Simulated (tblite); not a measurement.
**Run report: Ni₃Si, single-point calculation**

The run: single-point calculation of Ni₃Si (Pm-3m, 4 atoms in the cell). Method and program: GFN2-xTB tight binding on a periodic cluster of cells at the zone centre (tblite 0.8.0).

The structure derives from an entry of the Crystallography Open Database. The run did not end well. The geometry comes from this level: r2SCAN.

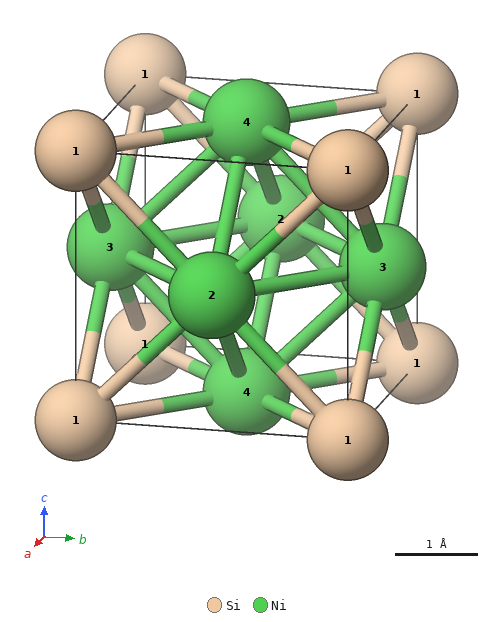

Figure 1. The structure as given in the input (ball-and-stick view of the cell of the calculation, seen at an oblique angle; atoms are numbered from 1 in the order of the input). Near neighbours in the crystal (not all of them lie inside the picture): Si has 12 Ni at 2.45 Å; Ni has 8 Ni at 2.45 Å and 4 Si at 2.45 Å.

**Input file**
```python
import json
from ase import Atoms
from ase.build import make_supercell
from ase.units import Bohr, GPa, Hartree
from tblite.interface import Calculator

atoms = Atoms(['Si', 'Ni', 'Ni', 'Ni'],
              cell=[[3.464783, 0.0, -0.0], [0.0, 3.464783, -0.0], [0.0, 0.0, 3.464783]],
              scaled_positions=[[-0.0, 0.0, 0.0], [0.0, 0.5, 0.5], [0.5, -0.0, 0.5], [0.5, 0.5, 0.0]],
              pbc=True)
cluster = make_supercell(atoms, [[3, 0, 0], [0, 3, 0], [0, 0, 3]])
calc = Calculator('GFN2-xTB', cluster.numbers, cluster.positions / Bohr, lattice=cluster.cell[:] / Bohr, periodic=cluster.pbc)
calc.set('temperature', 0.02 / Hartree)
calc.set('max-iter', 150)
res = calc.singlepoint()
levels = res.get('orbital-energies') * Hartree
nv = round(res.get('orbital-occupations').sum() / 2)
cells = len(cluster) // len(atoms)
out = {'energy_per_cell': res.get('energy') * Hartree / cells, 'homo': levels[nv - 1], 'lumo': levels[nv],
       'stress': (-res.get('virial') * Hartree / cluster.get_volume() / GPa).tolist(), 'charges': res.get('charges')[:len(atoms)].tolist(), 'electrons': 2 * nv / cells}
json.dump(out, open('results.json', 'w'))
for key, value in out.items():
    print(key, value)
```

Launch command:
```bash
python run.py
```

**What the run reported**

- outcome: stopped at the time limit
- space group (tolerance 0.01 Å): Pm-3m (221)
- hardware: 1 thread of Intel Xeon @ 2.50GHz (Skylake/Cascade Lake), 64 GiB of memory available, shared host
- wall time: 2.5 min
- peak memory: 0.21 GiB

**Diagnosis**

The run was cut off by its time limit, so the output is incomplete.
